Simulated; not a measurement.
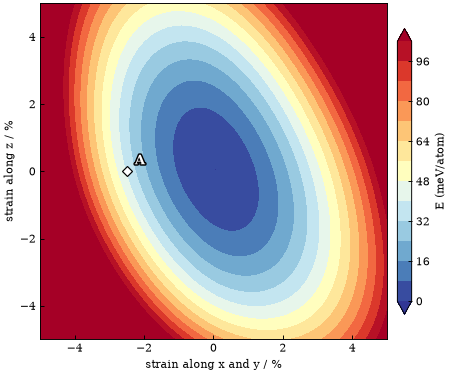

W₂N (P-3m1, No. 164; 9 atoms in the cell). The cell is strained homogeneously, by one strain along x and y and another along z, with fractional coordinates fixed (x along [1 0 0], z along [0 0 1] of the conventional cell). First axis: strain along x and y. Second axis: strain along z. The scan uses a 5 × 5 grid. Energies: meV/atom, counted from the lowest grid point. All numbers below come from DFT PBEsol, scalar-relativistic, plane waves, PAW. Settings: cutoff 420 eV, k-mesh 18×18×4 in the order of the run's cell vectors, gaussian smearing 0.15 eV, no spin polarisation.

Drawn: filled contours, one colour for all values above the top of the scale, the point A. Between grid points the surface is interpolated.

Which way does the force act at A, and how strong is it?

A, at strain along x and y = −2.5 %, strain along z = 0.0 %, is not a stationary point. The computed force is 32 meV/atom for each 1 % towards larger values of strain along x and y and 7.9 meV/atom for each 1 % towards larger values of strain along z.
